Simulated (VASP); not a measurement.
## BaFeO$_{3}$: 6 runs along one coordinate

System: BaFeO$_{3}$ (Pm-3m, 5 atoms in the cell).
Method: Kohn-Sham DFT of a periodic cell, r2SCAN, VASP PAW PBE potentials, recommended, spin-polarised (VASP 6.6.1).

The 6 runs differ only in the geometry, by an even scaling of the cell at fixed fractional positions. The structure derives from an entry of the Crystallography Open Database.

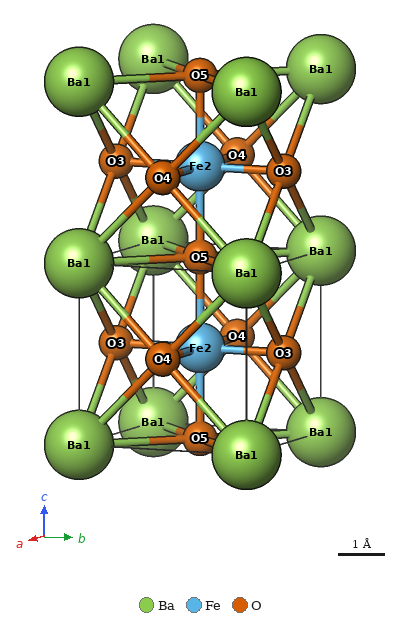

Figure 1. The structure of run 4 (ball-and-stick view of the cell of the calculation, repeated 1 × 1 × 2, seen slightly off an axis; atoms are numbered from 1 in the order of the input).

**INCAR of run 4**
```
SYSTEM = BaFeO3
PREC = Accurate
ENCUT = 520
EDIFF = 1E-6
ISMEAR = -1
SIGMA = 0.05
LREAL = .FALSE.
LASPH = .TRUE.
NELM = 120
ALGO = Normal
ISIF = 2
LWAVE = .FALSE.
LCHARG = .FALSE.
ISPIN = 2
MAGMOM = 0 3 0 0 0
LORBIT = 11
LMAXMIX = 4
METAGGA = R2SCAN
LMIXTAU = .TRUE.
```

**KPOINTS of run 4**
```
Automatic mesh
0
G
  7 7 7
  0 0 0
```

**POSCAR of run 4**
```
BaFeO3
1.0
    4.0466232924      0.0000000000      0.0000000000
    0.0000000000      4.0466232924      0.0000000000
    0.0000000000      0.0000000000      4.0466232924
Ba Fe O
1 1 3
Direct
    0.0000000000      0.0000000000      0.0000000000
    0.5000000000      0.5000000000      0.5000000000
    0.5000000000      0.0000000000      0.5000000000
    0.0000000000      0.5000000000      0.5000000000
    0.5000000000      0.5000000000      0.0000000000
```

Command:
```bash
cat potpaw_PBE.64/Ba_sv/POTCAR potpaw_PBE.64/Fe/POTCAR potpaw_PBE.64/O/POTCAR > POTCAR
mpirun -np 1 vasp_std > vasp.out
```

Lattice vectors (Å) and fractional positions of run 4:
```
   4.046623    0.000000    0.000000
   0.000000    4.046623    0.000000
   0.000000    0.000000    4.046623
Ba  0.000000  0.000000  0.000000
Fe  0.500000  0.500000  0.500000
O   0.500000  0.000000  0.500000
O   0.000000  0.500000  0.500000
O   0.500000  0.500000  0.000000
```

Run 2 has the same physical settings and fractional positions; its lattice vectors (Å) are:
```
   3.965669    0.000000    0.000000
   0.000000    3.965669    0.000000
   0.000000    0.000000    3.965669
```

**Results, with one run withheld**

| run | volume per atom (Å³) | free energy per atom, from the lowest run given (meV) | pressure (GPa) |
| --- | --- | --- | --- |
| 1 | 12.213 | 0.00 | 1.97 |
| 2 | 12.473 | ? | ? |
| 3 | 12.733 | 3.66 | −4.36 |
| 4 | 13.253 | 25.54 | −9.35 |
| 5 | 13.513 | 41.92 | −11.23 |
| 6 | 13.773 | 61.19 | −12.86 |

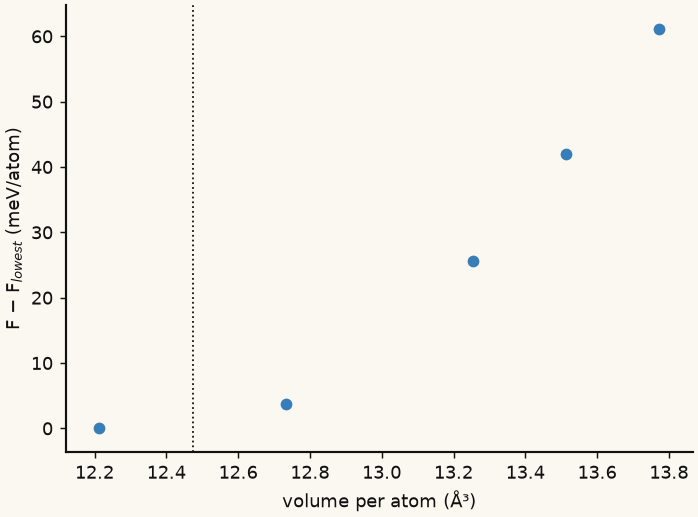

Figure 2. Free energy per atom of the runs given; the dotted line marks run 2.

What should run 2 give?

A cubic polynomial in V^(−2/3) (the Birch–Murnaghan form), fitted to the 5 runs given, misses them by at most 0.02 meV per atom. With x = V^(−2/3) − 0.18016 Å⁻², it reads F = 16.412 − 5146.7 x + 3.6535e+05 x² + 1.7566e+06 x³ (meV per atom). At run 2 it gives −0.78 meV per atom, and the run itself gives −0.75. The slope of the fit gives a pressure −dF/dV of −1.20 GPa there, and the run prints −1.37 GPa. The two needn't agree exactly: the fit is approximate, and the printed stress carries an error of its own. The fit has its minimum at 12.378 Å³ per atom, where V d²F/dV² gives 161 GPa: the bulk modulus at this level, since symmetry fixes the shape and the positions.

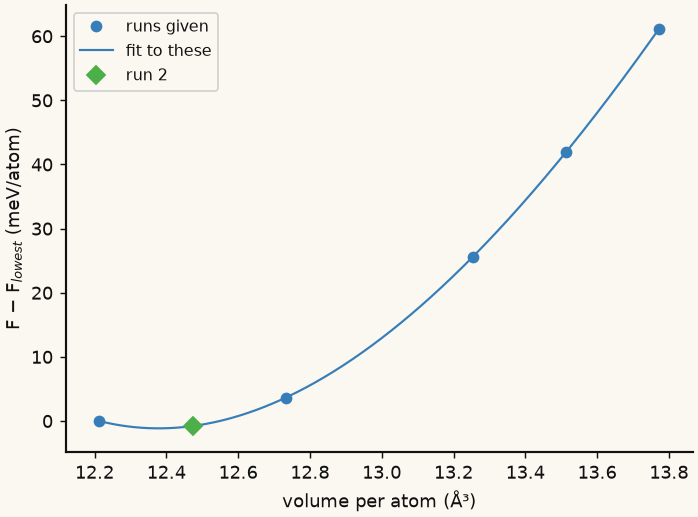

Figure 3. The fit and the withheld run.

**OSZICAR and lines of OUTCAR (run 2)**
```
N       E                     dE             d eps       ncg     rms          rms(c)
DAV:   1     0.295868807075E+03    0.29587E+03   -0.18232E+04  1920   0.160E+03
DAV:   2    -0.566377595841E+02   -0.35251E+03   -0.33081E+03  2176   0.391E+02
DAV:   3    -0.916873582791E+02   -0.35050E+02   -0.34198E+02  2496   0.132E+02
DAV:   4    -0.928681515071E+02   -0.11808E+01   -0.11783E+01  2848   0.247E+01
DAV:   5    -0.929009939269E+02   -0.32842E-01   -0.32837E-01  2312   0.328E+00    0.288E+01
DAV:   6    -0.843023273943E+02    0.85987E+01   -0.85815E+01  2408   0.117E+02    0.705E+01
DAV:   7    -0.691361977438E+02    0.15166E+02   -0.45322E+01  2128   0.153E+02    0.154E+01
DAV:   8    -0.691614267671E+02   -0.25229E-01   -0.48433E+00  2768   0.398E+01    0.418E+00
DAV:   9    -0.691693350797E+02   -0.79083E-02   -0.13343E+00  2432   0.108E+01    0.359E+00
DAV:  10    -0.694460560926E+02   -0.27672E+00   -0.14724E-01  2688   0.718E+00    0.169E+00
DAV:  11    -0.694781496610E+02   -0.32094E-01   -0.96323E-02  2200   0.232E+00    0.113E+00
DAV:  12    -0.694796831116E+02   -0.15335E-02   -0.86017E-03  2520   0.173E+00    0.639E-01
DAV:  13    -0.694812762319E+02   -0.15931E-02   -0.29656E-03  2600   0.429E-01    0.169E-01
DAV:  14    -0.694814237147E+02   -0.14748E-03   -0.61850E-04  2456   0.480E-01    0.758E-02
DAV:  15    -0.694814863326E+02   -0.62618E-04   -0.98906E-05  2936   0.197E-01    0.762E-02
DAV:  16    -0.694814675318E+02    0.18801E-04   -0.27192E-05  2728   0.105E-01    0.537E-02
DAV:  17    -0.694814611281E+02    0.64037E-05   -0.35040E-05  2632   0.153E-01    0.161E-02
DAV:  18    -0.694814595328E+02    0.15953E-05   -0.60289E-06  2224   0.456E-02    0.256E-03
DAV:  19    -0.694814595499E+02   -0.17084E-07   -0.63100E-07  1384   0.739E-03
   1 F= -.69481460E+02 E0= -.69478992E+02  d E =-.493413E-02  mag=     3.9972
[... from OUTCAR:]
  free energy    TOTEN  =       -69.48145955 eV
  energy without entropy =      -69.47652542  energy(sigma->0) =      -69.47899248
 E-fermi :   2.8569     XC(G=0): -11.9297     alpha+bet :-12.9313
  free  energy   TOTEN  =       -69.4814595499 eV
  energy  without entropy=      -69.4765254186  energy(sigma->0) =      -69.47899248
```

Run times: 6 timed runs behind this (r2SCAN equation of state; inputs of 5 atoms) needed 4.4 to 7.8 min of wall time each (median 6.9 min), on one MPI rank of AMD EPYC 7R43 (Zen 3). The hosts were shared, so the times are rough.
